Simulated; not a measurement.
**NaI: density, localisation and related maps**

The calculation's input:

```
crystal:
  lattice:
    - [4.553446119, 0.0, 0.0]
    - [0.0, 4.3254991146, 0.0]
    - [0.0, 0.0, 8.3731747532]
  atoms:
    - { symbol: Na, position: [0.25, 0.5, 0.2510573171] }
    - { symbol: Na, position: [0.75, 0.5, 0.7489426829] }
    - { symbol: I, position: [0.25, 0.0, 0.7505836473] }
    - { symbol: I, position: [0.75, 0.0, 0.2494163527] }
basis:
  ecutwfc: 420
kpoints:
  mp_grid: { grid: [6, 6, 4] }
hamiltonian:
  xc: pbe
scf:
  occupations: { method: gaussian, width: 0.02 }
output:
  forces: true
  stress: true
  eigenvalues: true
  write_density: true
  write_potential: true
  elf: true
  volumetric_format: npy
relax:
  adjacent_minimum: "off"
  f_tol: 0.01
  max_steps: 80
  cell: { stress_tol: 0.05 }
```

Launched as:

```sh
dft run input.yaml --threads 1 --pin off --max-ram 2560MiB --backend cpu --events-out ev --progress --plain --runs-dir out
```

Below, planes, directions and counts refer to the conventional cell (a = 4.55 Å, b = 4.33 Å, c = 8.37 Å, α = 90.00°, β = 90.00°, γ = 90.00°).

The fields are those of the relaxed geometry.

Space group Pmma; a cell that goes back to a database of computed crystals (as listed there, or changed since), not necessarily the ambient phase; started from the database_51 prototype, which need not be the ambient phase.

Method: DFT PBE, scalar-relativistic, plane waves, PAW.

Core electrons are frozen (PAW), and the valence fields are smoothed inside the atomic spheres.

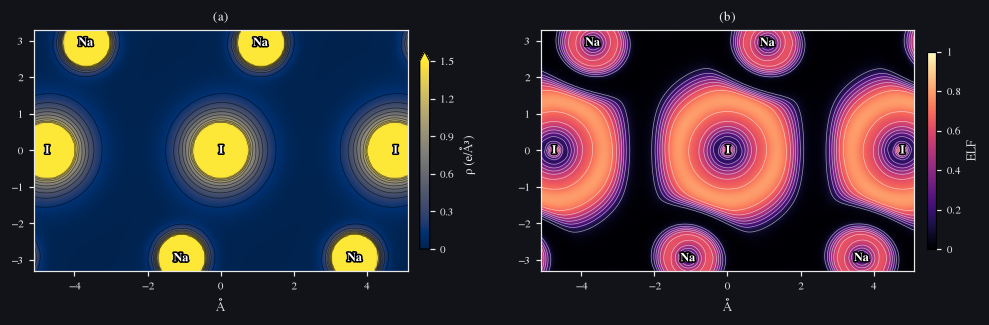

Figure 1. (a) valence charge density (pseudo); (b) ELF on the (111) plane of the conventional cell.

Question: What does the map show?

Answer: The plane passes through Na and I nuclei.
Na–I (3.14 Å): ρ is about 0.15 e/Å³ halfway, with its minimum of 0.07 e/Å³ about 1.2 Å from Na; the ELF peaks at about 0.80 in the valence shell of I, 1.3 Å from its nucleus, and falls to about 0 next to Na (an ionic contact with no shared pair).
Between the atoms the lowest density in this plane is 0.004 e/Å³.
The features right at Na lie inside the PAW spheres, where the map follows smoothed inner orbitals and isn't to be read closely.

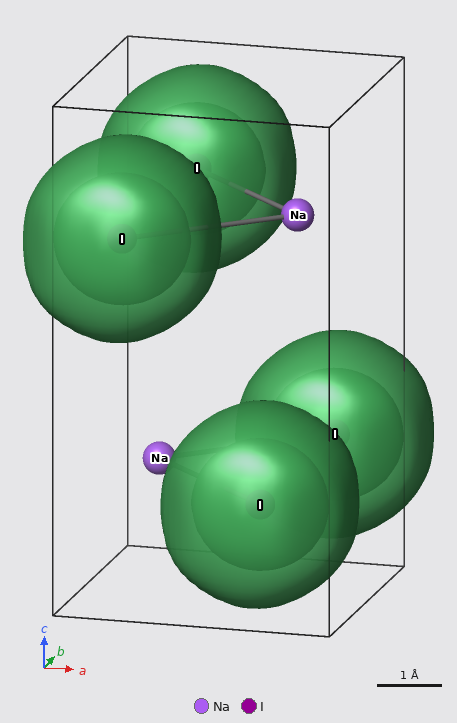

Figure 2. Isosurface of the ELF at 0.7 (green), seen slightly off an axis. Core shells and regions of very low density are left out. Sticks mark near contacts.

Question: Identify the bonds, lone pairs and shells in this picture.

Answer: The ELF exceeds this value in two regions wrapped around I (the valence shell of each), counted in one cell of 4 atoms. Any copies at cell faces, edges or corners count once.

Question: Metal or insulator at this level of theory?

Answer: It is gapped, with a Kohn–Sham gap of 3.0 eV on the k-point mesh (the band edges may lie off the mesh, which would make the gap smaller).

The PBE cell relaxation behind this (4 atoms in its input) needed 30 s on one thread of Intel Xeon Platinum 8175M (Skylake/Cascade Lake), with a peak memory of 0.57 GiB. The host was shared, and the program was a development build.
